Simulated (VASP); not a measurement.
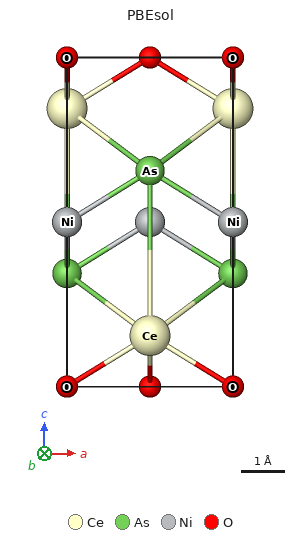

A crystal of CeNiAsO (set up in P4/nmm), relaxed (cell and atoms) with several functionals. The picture shows the result with PBEsol. The picture is a ball-and-stick view of the cell of the calculation, seen along the b axis.

Computed with VASP 6.6.1: VASP PAW PBE potentials, recommended; VASP PAW LDA potentials, recommended (each functional with its own set). (plane-wave cutoff 600 eV; k-point mesh 5 × 5 × 3; occupations fermi-dirac; smearing width 0.05 eV; collinear spin)

```tsv
functional	volume (Å³/atom)	a (Å)	c (Å)
PBEsol	15.260	3.948	7.831
RPBE	?	?	?
LDA	14.919	3.921	7.761
PBE	16.016	4.003	7.996
revPBE	16.341	4.026	8.066
```

Question: Estimate the missing row from the others, and compare with the calculation.

Answer: With RPBE the volume is the largest of the series, above revPBE (16.341). The calculation gives 16.486 Å³/atom (a = 4.035 Å, c = 8.100 Å). In order of volume: LDA < PBEsol < PBE < revPBE < RPBE; the spread is 10.5 %.

Cost: 5 timed runs behind this (inputs of 8 atoms) took 14 to 27 min of wall time each (median 14 min), on one MPI rank of Intel Xeon 6975P-C (Granite Rapids). Of these: PBE cell relaxation, 14 min; LDA cell relaxation, 27 min. The times give a sense of scale, and aren't a controlled comparison. The hosts were shared, so the times are rough.
